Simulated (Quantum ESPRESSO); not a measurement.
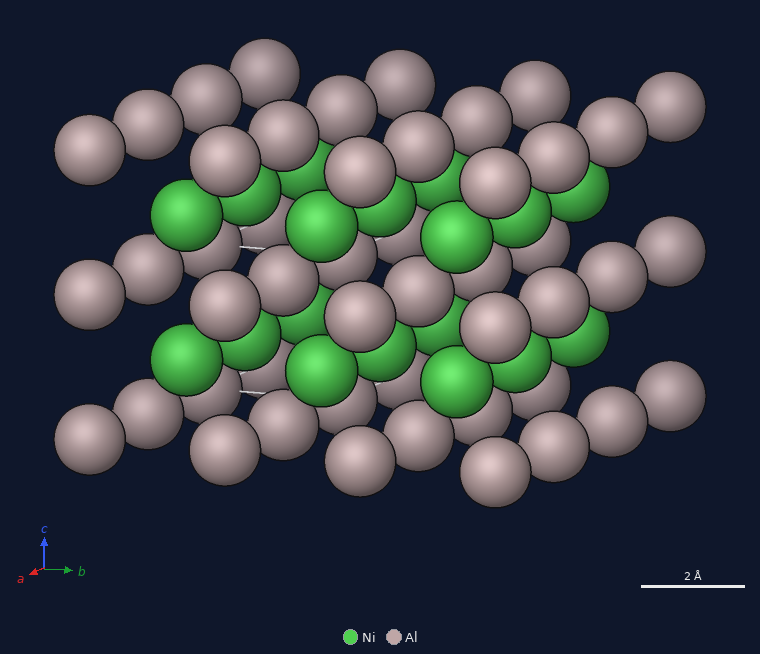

The structure as given in the input (spheres-only view of the cell of the calculation, repeated 3 × 3 × 2, seen slightly off an axis). An atom can appear more than once, as a periodic image.

# Run report: AlNi, relaxation of cell and atoms (part 1 of 2)

System: AlNi (Pm-3m, 2 atoms in the cell).
Method: Kohn-Sham DFT of a periodic cell, PBEsol, GBRV 1.5 PBEsol, spin-polarised (Quantum ESPRESSO 7.5).

The structure derives from an entry of the Crystallography Open Database.

**Log**
```
This program is part of the open-source Quantum ESPRESSO suite
     for quantum simulation of materials; please cite
         "P. Giannozzi et al., J. Phys.:Condens. Matter 21 395502 (2009);
         "P. Giannozzi et al., J. Phys.:Condens. Matter 29 465901 (2017);
         "P. Giannozzi et al., J. Chem. Phys. 152 154105 (2020);
          URL
     in publications or presentations arising from this work. More details at

     Message from routine setup:
     using ibrav=0 with symmetry is DISCOURAGED, use correct ibrav instead

     K-points division:     npool     =       2
     Subspace diagonalization in iterative solution of the eigenvalue problem:
     a serial algorithm will be used

     G-vector sticks info
     --------------------
     sticks:   dense  smooth     PW     G-vecs:    dense   smooth      PW
     Sum         853     421    137                18805     6619    1189

     Using Slab Decomposition

     bravais-lattice index     =            0
     lattice parameter (alat)  =       5.4443  a.u.
     unit-cell volume          =     161.3713 (a.u.)^3
     number of atoms/cell      =            2
     number of atomic types    =            2
     number of electrons       =        21.00
     number of Kohn-Sham states=           20
     kinetic-energy cutoff     =      45.0000  Ry
     charge density cutoff     =     360.0000  Ry
     scf convergence threshold =      4.0E-10
     mixing beta               =       0.3000
     number of iterations used =            8  plain     mixing
     energy convergence thresh.=      1.0E-05
     force convergence thresh. =      4.0E-04
     press convergence thresh. =      3.0E-01
     Exchange-correlation= SLA  PW   PSX  PSC
                           (   1   4  10   8   0   0   0)
     nstep                     =           40

     celldm(1)=   5.444301  celldm(2)=   0.000000  celldm(3)=   0.000000
     celldm(4)=   0.000000  celldm(5)=   0.000000  celldm(6)=   0.000000

     crystal axes: (cart. coord. in units of alat)
               a(1) = (   1.000000   0.000000   0.000000 )
               a(2) = (   0.000000   1.000000   0.000000 )
               a(3) = (   0.000000   0.000000   1.000000 )

     reciprocal axes: (cart. coord. in units 2 pi/alat)
               b(1) = (  1.000000  0.000000  0.000000 )
               b(2) = (  0.000000  1.000000  0.000000 )
               b(3) = (  0.000000  0.000000  1.000000 )

     PseudoPot. # 1 for Ni read from file:
     ni_pbesol_v1.4.uspp.F.UPF
     Pseudo is Ultrasoft + core correction, Zval = 18.0
     Generated by new atomic code, or converted to UPF format
     Using radial grid of  865 points,  6 beta functions with:
                l(1) =   0
                l(2) =   0
                l(3) =   1
                l(4) =   1
                l(5) =   2
                l(6) =   2
     Q(r) pseudized with 10 coefficients,  rinner =    0.980   0.980   0.980
                                                       0.980   0.980

     PseudoPot. # 2 for Al read from file:
     al_pbesol_v1.uspp.F.UPF
     Pseudo is Ultrasoft + core correction, Zval =  3.0
     Generated by new atomic code, or converted to UPF format
     Using radial grid of  893 points,  3 beta functions with:
                l(1) =   0
                l(2) =   1
                l(3) =   2
     Q(r) pseudized with  8 coefficients,  rinner =    0.900   0.900   0.900
                                                       0.900   0.900

     atomic species   valence    mass     pseudopotential
     Ni               18.00    58.69340     Ni( 1.00)
     Al                3.00    26.98150     Al( 1.00)

     Starting magnetic structure
     atomic species   magnetization
     Ni              0.056
     Al              0.000

     48 Sym. Ops., with inversion, found

   Cartesian axes

     site n.     atom                  positions (alat units)
         1        Ni     tau(   1) = (   0.5000000   0.5000000   0.5000000  )
         2        Al     tau(   2) = (   0.0000000   0.0000000   0.0000000  )

     number of k points=    10  Fermi-Dirac smearing, width (Ry)=  0.0037
                       cart. coord. in units 2pi/alat
        k(    1) = (   0.0000000   0.0000000   0.0000000), wk =   0.0080000
        k(    2) = (   0.0000000   0.0000000   0.2000000), wk =   0.0480000
        k(    3) = (   0.0000000   0.0000000   0.4000000), wk =   0.0480000
        k(    4) = (   0.0000000   0.2000000   0.2000000), wk =   0.0960000
        k(    5) = (   0.0000000   0.2000000   0.4000000), wk =   0.1920000
        k(    6) = (   0.0000000   0.4000000   0.4000000), wk =   0.0960000
        k(    7) = (   0.2000000   0.2000000   0.2000000), wk =   0.0640000
        k(    8) = (   0.2000000   0.2000000   0.4000000), wk =   0.1920000
        k(    9) = (   0.2000000   0.4000000   0.4000000), wk =   0.1920000
        k(   10) = (   0.4000000   0.4000000   0.4000000), wk =   0.0640000

     Dense  grid:    18805 G-vectors     FFT dimensions: (  36,  36,  36)

     Smooth grid:     6619 G-vectors     FFT dimensions: (  24,  24,  24)

     Check: negative core charge=   -0.000003
     Generating pointlists ...
     new r_m :   0.3572 (alat units)  1.9449 (a.u.) for type    1
     new r_m :   0.3572 (alat units)  1.9449 (a.u.) for type    2

     Initial potential from superposition of free atoms

     starting charge      18.9976, renormalised to      21.0000
     Starting wfcs are   17 randomized atomic wfcs +    3 random wfcs

     Self-consistent Calculation

     iteration #  1     ecut=    45.00 Ry     beta= 0.30
     Davidson diagonalization with overlap
     ethr =  1.00E-02,  avg # of iterations =  6.3

     total energy              =    -334.43515613 Ry
     estimated scf accuracy    <      54.63994826 Ry

     total magnetization       =     0.07 Bohr mag/cell
     absolute magnetization    =     0.08 Bohr mag/cell

     iteration #  2     ecut=    45.00 Ry     beta= 0.30
     Davidson diagonalization with overlap
     ethr =  1.00E-02,  avg # of iterations =  3.0

     total energy              =    -349.39788175 Ry
     estimated scf accuracy    <      12.49964812 Ry

     total magnetization       =     0.03 Bohr mag/cell
     absolute magnetization    =     0.05 Bohr mag/cell

     iteration #  3     ecut=    45.00 Ry     beta= 0.30
     Davidson diagonalization with overlap
     ethr =  1.00E-02,  avg # of iterations =  2.0

     total energy              =    -349.91679386 Ry
     estimated scf accuracy    <       1.91095238 Ry

     total magnetization       =     0.04 Bohr mag/cell
     absolute magnetization    =     0.08 Bohr mag/cell

     iteration #  4     ecut=    45.00 Ry     beta= 0.30
     Davidson diagonalization with overlap
     ethr =  9.10E-03,  avg # of iterations =  1.0

     total energy              =    -350.03681522 Ry
     estimated scf accuracy    <       0.56078892 Ry

     total magnetization       =     0.06 Bohr mag/cell
     absolute magnetization    =     0.14 Bohr mag/cell

     iteration #  5     ecut=    45.00 Ry     beta= 0.30
     Davidson diagonalization with overlap
     ethr =  2.67E-03,  avg # of iterations =  2.0

     total energy              =    -349.55938498 Ry
     estimated scf accuracy    <       1.73468356 Ry

     total magnetization       =     0.02 Bohr mag/cell
     absolute magnetization    =     0.07 Bohr mag/cell

     iteration #  6     ecut=    45.00 Ry     beta= 0.30
     Davidson diagonalization with overlap
     ethr =  2.67E-03,  avg # of iterations =  1.9

     total energy              =    -349.87150934 Ry
     estimated scf accuracy    <       0.19254821 Ry

     total magnetization       =     0.23 Bohr mag/cell
     absolute magnetization    =     0.23 Bohr mag/cell

     iteration #  7     ecut=    45.00 Ry     beta= 0.30
     Davidson diagonalization with overlap
     ethr =  9.17E-04,  avg # of iterations =  1.0

     total energy              =    -349.86403236 Ry
     estimated scf accuracy    <       0.17552092 Ry

     total magnetization       =     0.23 Bohr mag/cell
     absolute magnetization    =     0.24 Bohr mag/cell

     iteration #  8     ecut=    45.00 Ry     beta= 0.30
     Davidson diagonalization with overlap
     ethr =  8.36E-04,  avg # of iterations =  1.0

     total energy              =    -349.83307538 Ry
     estimated scf accuracy    <       0.13621330 Ry

     total magnetization       =     0.25 Bohr mag/cell
     absolute magnetization    =     0.25 Bohr mag/cell

     iteration #  9     ecut=    45.00 Ry     beta= 0.30
     Davidson diagonalization with overlap
     ethr =  6.49E-04,  avg # of iterations =  1.0

     total energy              =    -349.84481865 Ry
     estimated scf accuracy    <       0.00120475 Ry

     total magnetization       =     0.23 Bohr mag/cell
     absolute magnetization    =     0.23 Bohr mag/cell

     iteration # 10     ecut=    45.00 Ry     beta= 0.30
     Davidson diagonalization with overlap
     ethr =  5.74E-06,  avg # of iterations =  2.8

     total energy              =    -349.84678281 Ry
     estimated scf accuracy    <       0.00694183 Ry

     total magnetization       =     0.18 Bohr mag/cell
     absolute magnetization    =     0.18 Bohr mag/cell

[... 53 further cycles ...]
     iteration # 12     ecut=    45.00 Ry     beta= 0.30
     Davidson diagonalization with overlap
     ethr =  1.16E-05,  avg # of iterations =  2.0

     total energy              =    -349.84568010 Ry
     estimated scf accuracy    <       0.00016284 Ry

     total magnetization       =     0.00 Bohr mag/cell
     absolute magnetization    =     0.00 Bohr mag/cell

     iteration # 13     ecut=    45.00 Ry     beta= 0.30
     Davidson diagonalization with overlap
     ethr =  7.75E-07,  avg # of iterations =  1.0

     total energy              =    -349.84569114 Ry
     estimated scf accuracy    <       0.00000514 Ry

     total magnetization       =     0.00 Bohr mag/cell
     absolute magnetization    =     0.00 Bohr mag/cell

     iteration # 14     ecut=    45.00 Ry     beta= 0.30
     Davidson diagonalization with overlap
     ethr =  2.45E-08,  avg # of iterations =  1.2

     total energy              =    -349.84569213 Ry
     estimated scf accuracy    <       0.00000095 Ry

     total magnetization       =     0.00 Bohr mag/cell
     absolute magnetization    =     0.00 Bohr mag/cell

     iteration # 15     ecut=    45.00 Ry     beta= 0.30
     Davidson diagonalization with overlap
     ethr =  4.51E-09,  avg # of iterations =  1.0

     total energy              =    -349.84569218 Ry
     estimated scf accuracy    <       0.00000016 Ry

     total magnetization       =     0.00 Bohr mag/cell
     absolute magnetization    =     0.00 Bohr mag/cell

     iteration # 16     ecut=    45.00 Ry     beta= 0.30
     Davidson diagonalization with overlap
     ethr =  7.44E-10,  avg # of iterations =  1.0

     total energy              =    -349.84569211 Ry
     estimated scf accuracy    <       0.00000027 Ry

     total magnetization       =     0.00 Bohr mag/cell
     absolute magnetization    =     0.00 Bohr mag/cell

     iteration # 17     ecut=    45.00 Ry     beta= 0.30
     Davidson diagonalization with overlap
     ethr =  7.44E-10,  avg # of iterations =  2.0

     total energy              =    -349.84569215 Ry
     estimated scf accuracy    <          1.0E-09 Ry

     total magnetization       =     0.00 Bohr mag/cell
     absolute magnetization    =     0.00 Bohr mag/cell

     iteration # 18     ecut=    45.00 Ry     beta= 0.30
     Davidson diagonalization with overlap
     ethr =  4.87E-12,  avg # of iterations =  2.0

     total energy              =    -349.84569215 Ry
     estimated scf accuracy    <          1.5E-09 Ry

     total magnetization       =     0.00 Bohr mag/cell
     absolute magnetization    =     0.00 Bohr mag/cell

     iteration # 19     ecut=    45.00 Ry     beta= 0.30
     Davidson diagonalization with overlap
     ethr =  4.87E-12,  avg # of iterations =  2.0

     total energy              =    -349.84569215 Ry
     estimated scf accuracy    <          9.7E-11 Ry

     total magnetization       =     0.00 Bohr mag/cell
     absolute magnetization    =     0.00 Bohr mag/cell
```

The PBEsol cell relaxation behind this (2 atoms in its input) needed 33 s (wall time) on 2 MPI ranks of Intel Xeon Platinum 8259CL (Skylake/Cascade Lake). Launch command: `OMP_NUM_THREADS=1 mpirun -n 2 pw.x -nk 2 -in pw.in > pw.out`. The host was shared, so the time is rough.
